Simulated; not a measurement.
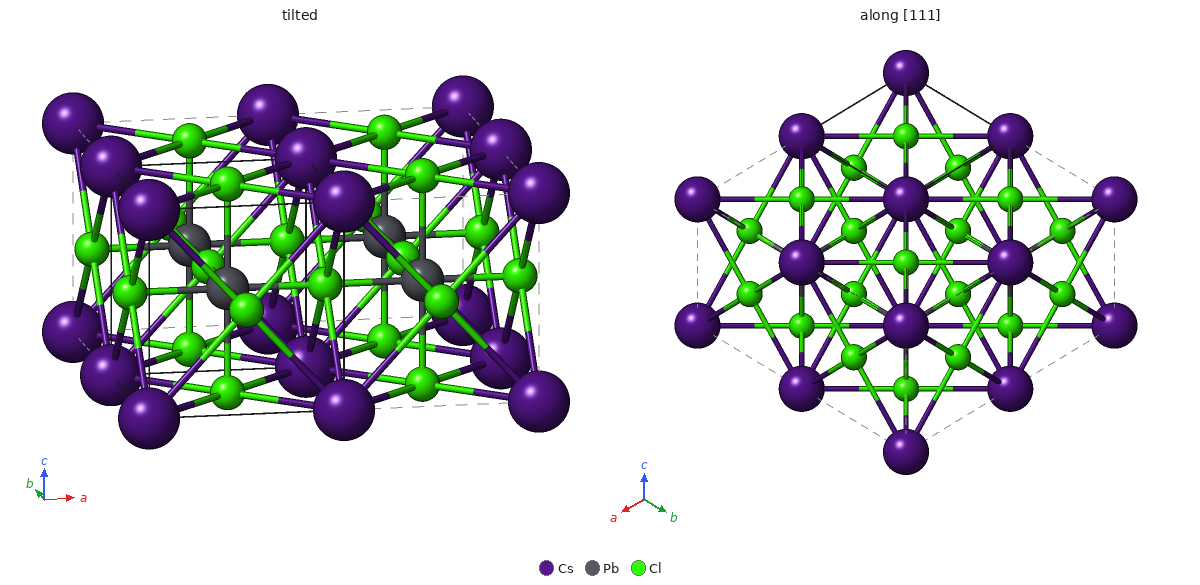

A ball-and-stick rendering, viewed slightly off an axis and along [111]. The solid frame is a single conventional unit cell within a 2×2×1 block.

The material is CsPbCl₃. The symmetry is that of P4/mmm (No. 123), on a primitive tetragonal lattice. Counting shared atoms by their share gives 1 Cs, 1 Pb, 3 Cl, or 5 atoms. The neighbours of Cs are twelve Cl in a cuboctahedral arrangement. Pb is coordinated by six Cl in a distorted octahedral arrangement. Around each Cl lie four Cs and two Pb in a distorted octahedral arrangement. The bonds build a three-dimensional framework.

The structure was taken from a structure as deposited in the Crystallography Open Database. The cell was then strained or its atoms displaced on purpose. It was the input of a calculation with the program.

The PBEsol single point behind this (5 atoms in its input) took 19 s on one thread of Arm Neoverse V1, with a peak memory of 0.47 GiB. The host was shared with other jobs. The program was a development build.
